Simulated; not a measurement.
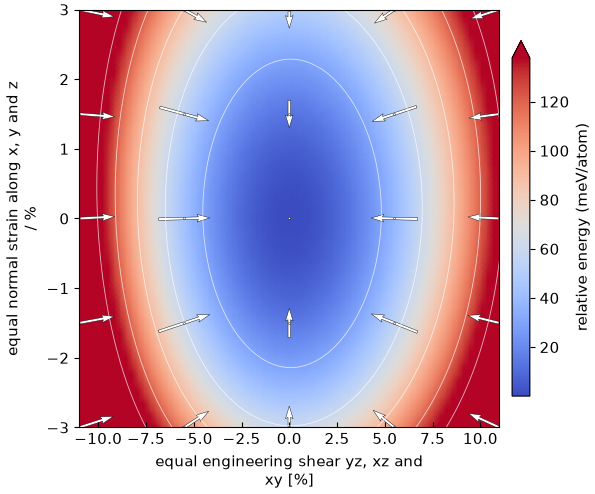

Energy landscape of AlGaN2 (P-4m2, No. 115; 4 atoms in the cell). The energy is mapped over two homogeneous strains (x along [1 0 0], y along [0 1 0], z along [0 0 1] of the conventional cell). First axis: equal engineering shear yz, xz and xy. Second axis: equal normal strain along x, y and z. Relaxed at each point: the atoms inside the fixed cell. Grid: 5 × 5 points. Points are written as (first, second). All energies are given in meV/atom relative to the lowest grid point. Theory: DFT LDA, scalar-relativistic, plane waves, PAW. Settings: cutoff 520 eV, k-mesh 8×8×6 in the order of the run's cell vectors, gaussian smearing 0.05 eV, no spin polarisation.

In the figure: a smooth colour map with a few white contour lines, dots at the grid points, arrows along the force (downhill), their lengths compressed, one colour for all values above the top of the scale. Between grid points the surface is interpolated. 

Where are the wells?

Answer. The lowest grid point is at (0.0 %, 0.0 %). No other kind of well shows on this grid. The highest grid point, (−11.0 %, −3.0 %), lies 267 meV/atom above the lowest. Round the minimum the two coordinates are nearly uncoupled. The gap on the k-mesh is 3.1 eV at the lowest point and runs from 1.3 to 3.3 eV over the map.

The values on the grid:

```tsv
second ↓, first →	−11.0	−5.5	0.0	5.5	11.0
3.0	214	89	51	85	179
1.5	189	54	13	50	151
0.0	187	44	0	39	145
−1.5	211	60	15	55	165
−3.0	267	109	61	102	216
```

The input of one point:

```yaml
crystal:
  lattice:
    - [3.1152128962, 0.0, 0.0]
    - [0.0, 3.1152128962, 0.0]
    - [0.0, 0.0, 4.3839389486]
  atoms:
    - { symbol: Al, position: [0.5, 0.5, 0.5] }
    - { symbol: Ga, position: [0.0, 0.0, 0.0] }
    - { symbol: "N", position: [0.5, 0.0, 0.740073839] }
    - { symbol: "N", position: [0.0, 0.5, 0.259926161] }
basis:
  ecutwfc: 520.0
kpoints:
  mp_grid: { grid: [8, 8, 6] }
hamiltonian:
  xc: lda
  pseudopotentials: { kind: paw, paw: { folder: soft_1 } }
scf:
  occupations: { method: gaussian, width: 0.05 }
output:
  forces: true
  stress: true
  eigenvalues: true
relax:
  adjacent_minimum: "off"
  f_tol: 0.01
  max_steps: 30
```

Each point was launched as `dft run input.yaml --threads 1 --pin off --max-ram 2048MiB --backend cpu --events-out ev --progress --plain --runs-dir out`. The whole map (25 points run) took 14 min on 1 thread of AMD EPYC 7R43 64-Core Processor (Zen 3) (shared host).
